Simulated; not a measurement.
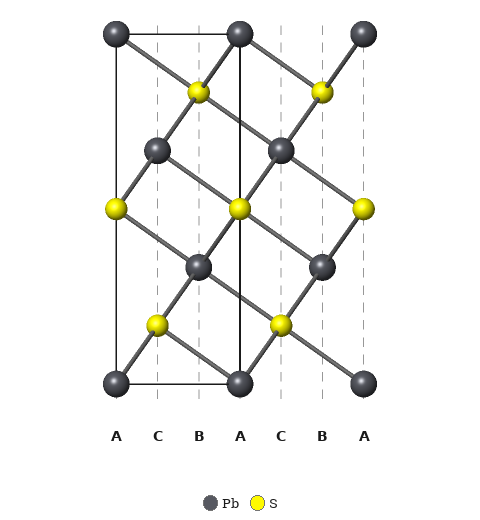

Projection along an edge of the hexagonal mesh, stacking direction [111] upwards. The dashed lines mark the three columns A (0, 0), B (1/3, 2/3) and C (2/3, 1/3). The box is the hexagonal cell of the face-centred cubic lattice. The sequence starts with the first layer at or above the cell's origin.

System PbS (space group Fm-3m, No. 225); source of the atomic positions: the geometry relaxed with DFT PBE+D3(BJ), scalar-relativistic, plane waves, PAW.

> Read off the stacking sequence over one period.

Pb(A) – S(C) – Pb(B) – S(A) – Pb(C) – S(B) (six layers in 10.28 Å).

> How are the S layers alone stacked?

S layers alone: CAB, the cubic close-packed type.

> Which positions between or in the S layers do the other atoms fill?

Pb: three octahedral sites (per hexagonal cell).

Cost: the PBE+D3(BJ) cell relaxation behind this (8 atoms in its input) took 54 s of wall time on 4 threads (processor not recorded). The program was a development build.
